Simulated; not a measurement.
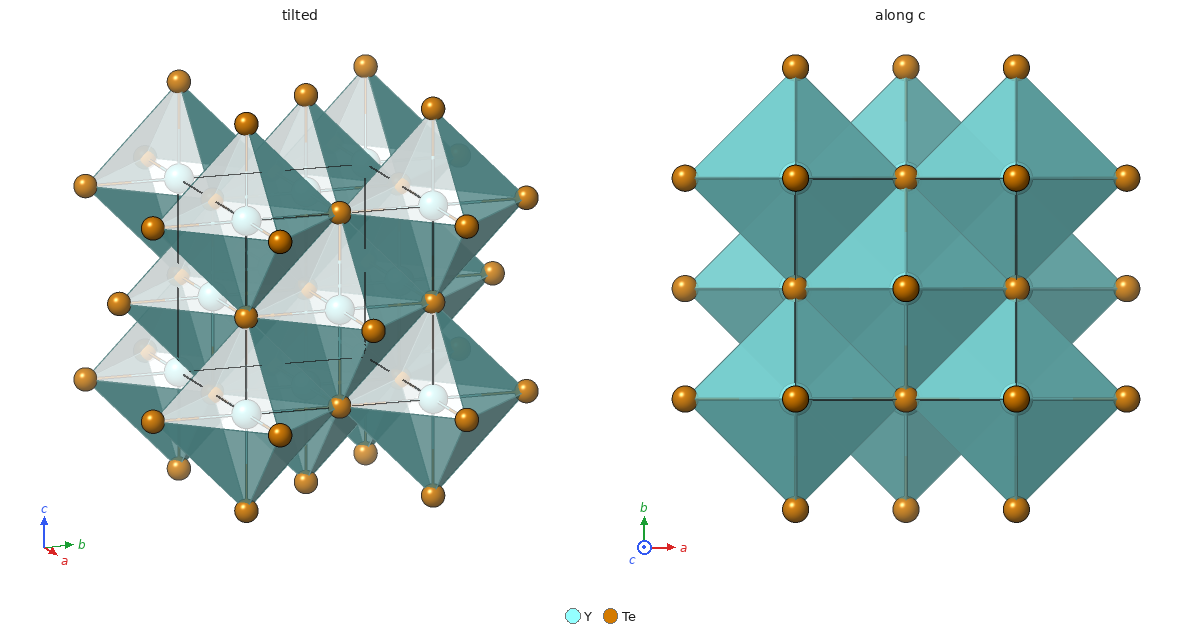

A polyhedral rendering, viewed slightly off an axis and along the c axis. One conventional unit cell is framed, with atoms on its boundary repeated. A few atoms beyond the faces are included.

Bonding distances used: Te–Y up to 3.84 Å (cut-off distances).

The composition is YTe.

### What is the name of this structure type?

Rock salt (NaCl type).

### What is the coordination of Y?

Six Te in an octahedral arrangement.

### Describe the bonded network.

The bonds build a three-dimensional framework.

Its origin is a structure as deposited in the Crystallography Open Database. Earlier steps of the study may have refined or changed the cell and positions. It was run through an electronic-structure code as a DFT input.

Cost: the PBE single point behind this (16 atoms in its input) needed 2.4 s of wall time on 4 threads (processor not recorded). The program was a development build.
